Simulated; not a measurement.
```yaml
crystal:
  lattice:
    - [3.83191, 0.00000, 0.00000]
    - [-1.91595, 3.31853, 0.00000]
    - [0.00000, 0.00000, 6.34182]
  atoms:
    - { symbol: Si, position: [0.33333, 0.66667, 0.06309] }
    - { symbol: Si, position: [0.66667, 0.33333, 0.56309] }
    - { symbol: Si, position: [0.33333, 0.66667, 0.43691] }
    - { symbol: Si, position: [0.66667, 0.33333, 0.93691] }
```

Space group P6₃/mmc; a cell that goes back to a database of computed crystals (as listed there, or changed since), not necessarily the ambient phase.

Theory: DFT r2SCAN, scalar-relativistic, plane waves, PAW.

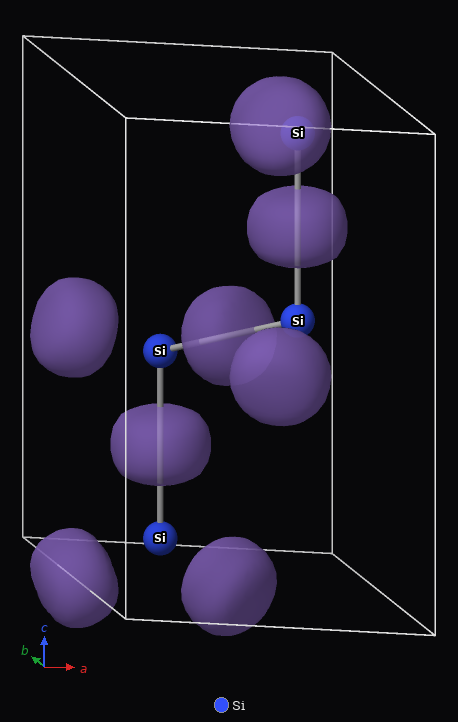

Si. Isosurface of the ELF at 0.85 (purple), seen slightly off an axis. Only the valence region is drawn (cores and ρ < 0.01 e/Å³ removed). Sticks mark near contacts.

Core electrons are frozen (PAW), and the valence fields are smoothed inside the atomic spheres.

Identify the bonds, lone pairs and shells in this picture.

Answer. The ELF exceeds this value in eight regions between bonded Si–Si atoms (shared pairs), counted in one cell of 4 atoms. Any copies at cell faces, edges or corners count once. Profiles from the grid: Si–Si (2.35 Å): the ELF peaks at about 0.95 between the atoms, as expected for localised, covalent bonding.

Does the calculation make it a metal, or give it a gap?

Answer. It is gapped, with a Kohn–Sham gap of 0.61 eV on the k-point mesh (the band edges may lie off the mesh, which would make the gap smaller).

A run of the r2SCAN cell relaxation behind this (4 atoms in its input) took 60 s of wall time on one thread of AMD EPYC (Zen 3), with a peak memory of 0.61 GiB. Command: `dft run input.yaml --threads 1 --pin off --max-ram 2560MiB --backend cpu --events-out ev --progress --plain --runs-dir out`. The host was shared, and the program was a development build.
